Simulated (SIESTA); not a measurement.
**ZnO: 7 runs along one coordinate**

System: ZnO (P6₃mc, 4 atoms in the cell).
Method: Kohn-Sham DFT of a periodic cell, PBE, PseudoDojo 0.4 standard, converted to PSML, no spin polarisation (SIESTA 5.4.2).

The 7 runs differ only in the geometry, by an even scaling of the cell at fixed fractional positions. The structure derives from an entry of the Crystallography Open Database.

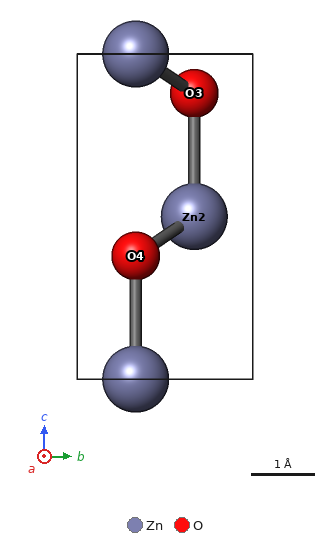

Figure 1. The structure of run 4 (ball-and-stick view of the cell of the calculation, along the a axis; atoms are numbered from 1 in the order of the input).

### Input of run 4
```
SystemName                      zincite
SystemLabel                     ZnO
NumberOfSpecies                 2
NumberOfAtoms                   4
%block ChemicalSpeciesLabel
  1  30 Zn
  2   8 O
%endblock ChemicalSpeciesLabel

LatticeConstant                 1.0 Ang
%block LatticeVectors
     3.2493080000     0.0000000000     0.0000000000
    -1.6246540000     2.8139832727     0.0000000000
     0.0000000000     0.0000000000     5.2057090000
%endblock LatticeVectors
AtomicCoordinatesFormat         Fractional
%block AtomicCoordinatesAndAtomicSpecies
     0.6666666667     0.3333333333     0.0000000000  1  Zn
     0.3333333333     0.6666666667     0.5000000000  1  Zn
     0.3333333333     0.6666666667     0.8790100000  2  O
     0.6666666667     0.3333333333     0.3790100000  2  O
%endblock AtomicCoordinatesAndAtomicSpecies

%block kgrid.MonkhorstPack
    9   0   0  0.0
    0   9   0  0.0
    0   0   5  0.0
%endblock kgrid.MonkhorstPack
XC.Functional                   GGA
XC.Authors                      PBE
PAO.BasisSize                   DZP
PAO.EnergyShift                 0.002 Ry
Mesh.Cutoff                     800 Ry
OccupationFunction              FD
ElectronicTemperature           0.05 eV
MaxSCFIterations                120
SCF.MustConverge                false
SCF.Mixer.Method                Pulay
SCF.Mixer.Weight                0.25
SCF.Mixer.History               8
SCF.DM.Tolerance                5.0e-05
SCF.H.Tolerance                 1.0e-03 eV
WriteForces                     true
Charge.Mulliken                 end
Charge.Hirshfeld                end
Charge.Voronoi                  end
SaveRho                         true
SaveElectrostaticPotential      true
```

Command:
```bash
siesta < ZnO.fdf > ZnO.out 2>&1
```

Lattice vectors (Å) and fractional positions of run 4:
```
   3.249308    0.000000    0.000000
  -1.624654    2.813983    0.000000
   0.000000    0.000000    5.205709
Zn  0.666667  0.333333  0.000000
Zn  0.333333  0.666667  0.500000
O   0.333333  0.666667  0.879010
O   0.666667  0.333333  0.379010
```

Run 3 has the same physical settings and fractional positions; its lattice vectors (Å) are:
```
   3.227500    0.000000    0.000000
  -1.613750    2.795097    0.000000
   0.000000    0.000000    5.170770
```

### Results, with one run withheld

| run | volume per atom (Å³) | free energy per atom, from the lowest run given (meV) | pressure (GPa) | gap on the mesh (eV) |
| --- | --- | --- | --- | --- |
| 1 | 11.186 | 63.87 | 17.64 | 1.26 |
| 2 | 11.424 | 40.46 | 13.95 | 1.23 |
| 3 | 11.662 | ? | ? | ? |
| 4 | 11.900 | 10.42 | 6.42 | 1.16 |
| 5 | 12.138 | 3.09 | 3.54 | 1.13 |
| 6 | 12.376 | 0.00 | 0.65 | 1.10 |
| 7 | 12.614 | 0.94 | −1.78 | 1.07 |

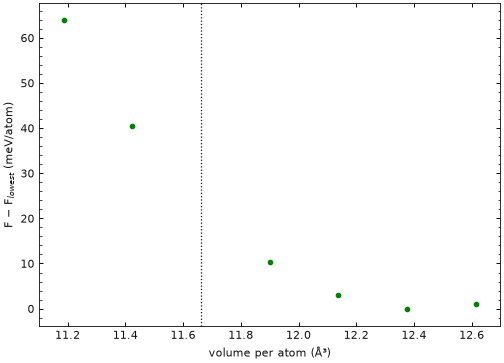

Figure 2. Free energy per atom of the runs given; the dotted line marks run 3.

Fit the runs given and predict run 3.

A cubic polynomial in V^(−2/3) (the Birch–Murnaghan form), fitted to the 6 runs given, misses them by at most 0.08 meV per atom. With x = V^(−2/3) − 0.19162 Å⁻², it reads F = 9.6222 + 3671.3 x + 3.4476e+05 x² − 1.2954e+05 x³ (meV per atom). At run 3 it gives 22.80 meV per atom, and the run itself gives 22.56. The slope of the fit gives a pressure −dF/dV of 10.01 GPa there, and the run prints 10.09 GPa. The two needn't agree exactly: the fit is approximate, and the printed stress is taken on a finite basis. The fit has its minimum at 12.435 Å³ per atom, where V d²F/dV² gives 138 GPa. Cell shape and fractional positions are held, so this is the stiffness under even scaling; the relaxed bulk modulus wasn't computed. The gap on the mesh goes, without turning, from 1.26 eV in run 1 to 1.07 eV in run 7; run 3 has 1.20 eV. These are gaps of this functional on this mesh, which can miss the band edges; they aren't the measured gap.

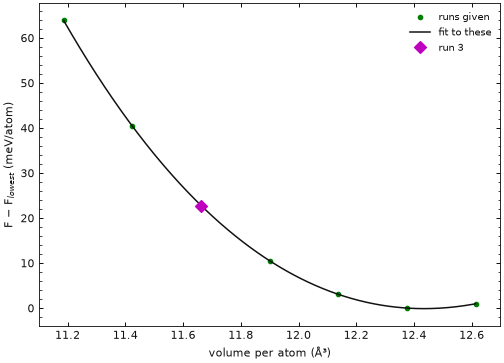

Figure 3. The fit and the withheld run.

### Some lines of the output (run 3)
```
[...]
outcell: Cell volume (Ang**3)        :     46.6464
stepf: Fermi-Dirac step function
siesta: Etot    =    -12255.745632
siesta: FreeEng =    -12255.753737
        iscf     Eharris(eV)        E_KS(eV)     FreeEng(eV)     dDmax    Ef(eV) dHmax(eV)
siesta: E_KS(eV) =           -12275.8325
siesta: E_KS - E_eggbox =    -12275.8325
siesta: Etot    =    -12275.832520
siesta: FreeEng =    -12275.832521
siesta:         Fermi =      -3.490797
siesta: Cell volume =         46.646424 Ang**3
    Orbital volume contribution        =           1.843108 eV
```

Notes: Points of doubt noted for this run: mulliken charges of long orbitals; valence orbitals made in semicore potential. With a small basis of atomic orbitals these values can differ much from converged plane-wave results.

Cost: 7 timed runs behind this (PBE single point; inputs of 4 atoms) took 31 to 35 s of wall time each (median 33 s), on one thread of Arm Neoverse V2. The hosts were shared with other jobs.
